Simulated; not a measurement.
Read the following structure.

```xyz
9
Lattice="4.2466 0.0000 0.0000 -2.1233 3.6777 0.0000 0.0000 0.0000 17.6660" Properties=species:S:1:pos:R:3 pbc="T T T"
Ge    0.0000    0.0000    5.9436
Ge    0.0000    0.0000   11.7224
Sb    0.0000    2.4518    2.0211
Sb    2.1233    1.2259   15.6449
Te    0.0000    0.0000    0.0000
Te    0.0000    2.4518   13.8934
Te    2.1233    1.2259    3.7726
Te    0.0000    2.4518    7.3598
Te    2.1233    1.2259   10.3061
```

Give a crystallographic description of this input.

Answer. Its composition is Ge₂Sb₂Te₅. Space group P-3m1 (No. 164), lattice primitive hexagonal. There are 9 atoms in the cell: 2 Ge, 2 Sb, 5 Te. Each Ge has six Te in a distorted octahedral arrangement at 2.83 to 3.27 Å. The neighbours of Sb are six Te in an octahedral arrangement at 3.01 to 3.18 Å. Te takes three kinds of site: 1a with six Sb in a distorted octahedral arrangement at 3.18 Å; 2d with three Ge and three Sb in a distorted octahedral arrangement (3.27 Å to Ge, 3.01 Å to Sb); 2d with three Ge in a trigonal pyramidal arrangement at 2.83 Å. The contacts within bonding distance build Ge2Sb2Te5 layers parallel to (001).

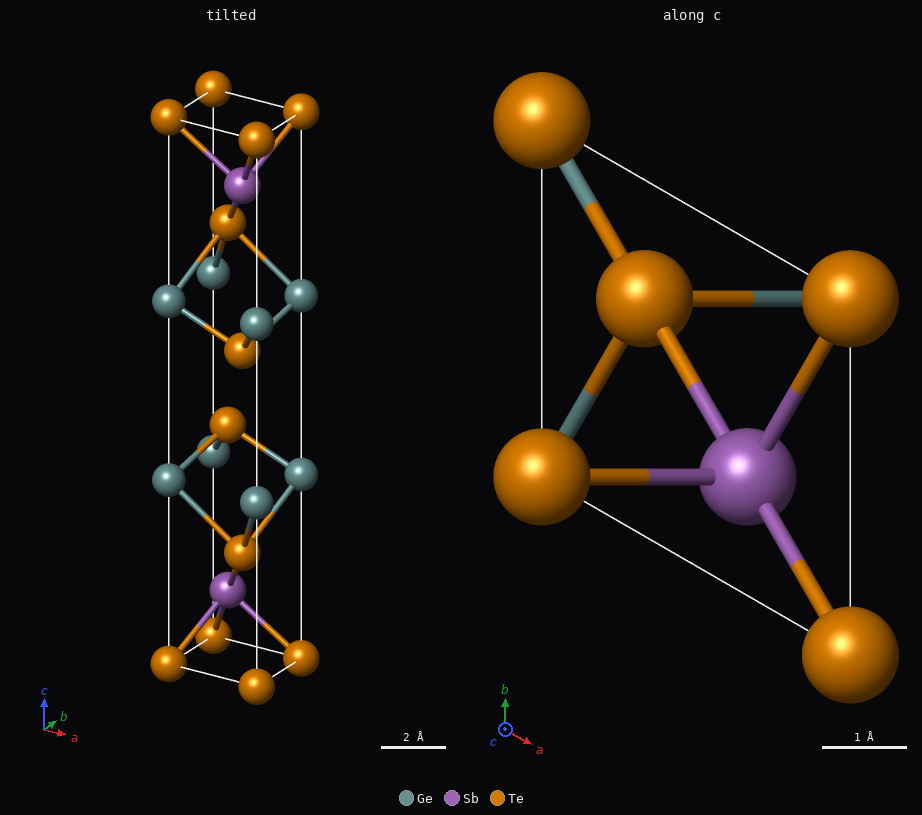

A ball-and-stick rendering, viewed slightly off an axis and along the c axis. Thin lines show the conventional unit cell, with boundary atoms drawn in all their periodic places.

The initial geometry was a structure listed in the Materials Project. It was relaxed at fixed volume with DFT PBE, scalar-relativistic, plane waves, PAW.

A run of the PBE fixed-volume relaxation behind this (9 atoms in its input) took 2.3 min (wall time) on 2 threads of Intel Xeon Platinum 8375C (Ice Lake), with a peak memory of 1.1 GiB. The command was `dft run input.yaml --threads 2 --pin off --max-ram 5120MiB --backend cpu --events-out ev --progress --plain --runs-dir out`. The host was shared with other jobs. The program was a development build.
